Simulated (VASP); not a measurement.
MgCl2

Input file:

```
PREC = Accurate ; ENCUT = 520
EDIFF = 1E-6 ; ISMEAR = 0
SIGMA = 0.05 ; LREAL = False
LASPH = True ; NELM = 100
ALGO = Normal ; ISIF = 2
LWAVE = False ; LCHARG = True
METAGGA = R2SCAN ; LMIXTAU = True
LELF = True ; LVHAR = True
NBANDS = 15 ; ISTART = 1
```

Launched as:

```sh
cat potpaw_PBE.64/Mg/POTCAR potpaw_PBE.64/Cl/POTCAR > POTCAR
cp INCAR.step1 INCAR
mpirun -np 1 vasp_std > vasp.out
cp INCAR.step2 INCAR
mpirun -np 1 vasp_std > vasp.out
```

Below, planes, directions and counts refer to the conventional cell (a = 3.99 Å, b = 3.99 Å, c = 5.51 Å, α = 90.00°, β = 90.00°, γ = 90.00°).

Space group P-4m2; a cell that goes back to a database of computed crystals (as listed there, or changed since), not necessarily the ambient phase.

These are results of Kohn-Sham DFT of a periodic cell, r2SCAN, VASP PAW PBE potentials, recommended (VASP), not measurements.

Core electrons are frozen (PAW), and the valence fields are smoothed inside the atomic spheres.

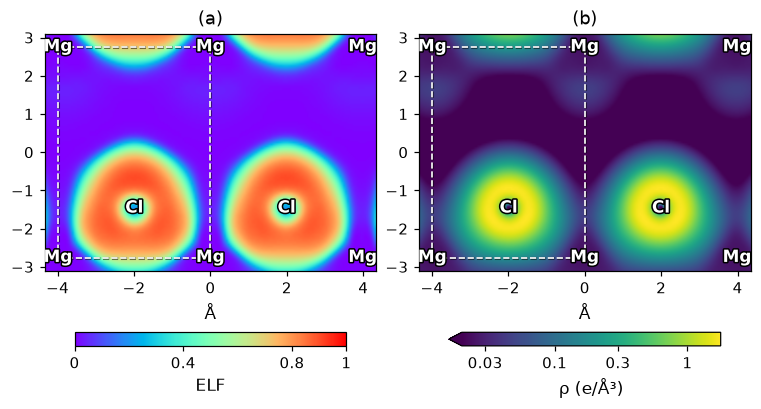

Figure 1. (a) ELF; (b) valence electron density on the (010) plane of the conventional cell.

> Interpret the plot.

- The section cuts through Mg and Cl sites.
- Mg–Cl (2.38 Å): ρ at the midpoint is about 0.39 e/Å³; the ELF peaks at about 0.90 in the valence shell of Cl, 0.8 Å from its nucleus, and falls to about 0.55 next to Mg: a largely ionic contact.
- Between the atoms the lowest density in this plane is 0.005 e/Å³.

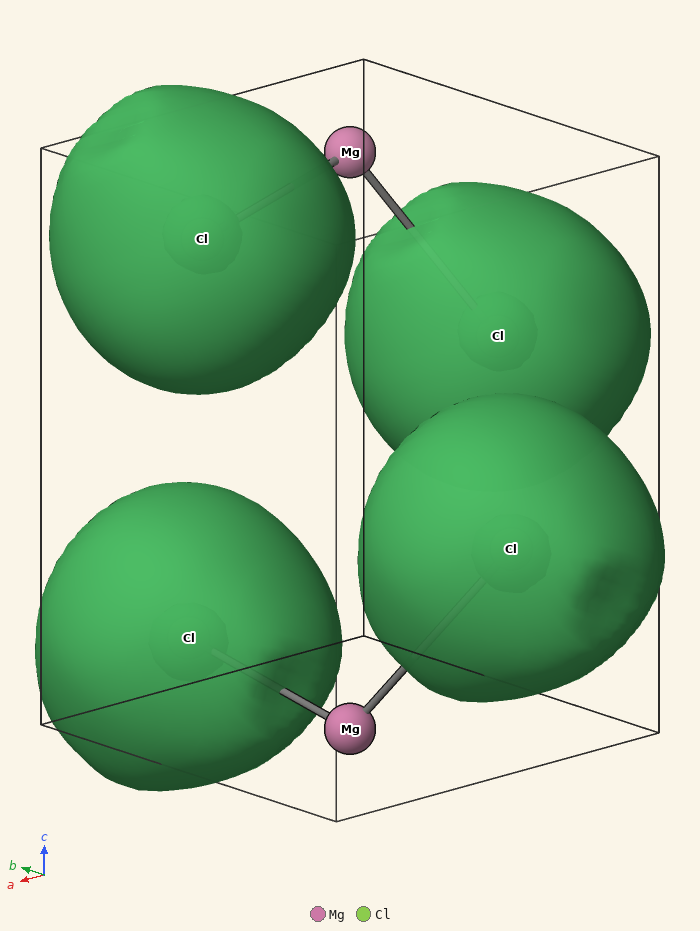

Figure 2. Isosurface of the ELF at 0.65 (green), seen at an oblique angle. Core shells and regions of very low density are left out. Sticks mark near contacts.

> Identify the bonds, lone pairs and shells in this picture.

At this value the surface marks out two regions wrapped around Cl (the valence shell of each), counted in one cell of 3 atoms. Regions shared between cells count once.

> Does the calculation give a band gap?

It is gapped, with a Kohn–Sham gap of 5.6 eV at the computed k-points, an upper bound to the gap of this method.

The r2SCAN single point behind this (3 atoms in its input) took 3.2 min on one MPI rank of Intel Xeon Platinum 8375C (Ice Lake). The host was shared with other jobs, which can slow a run.
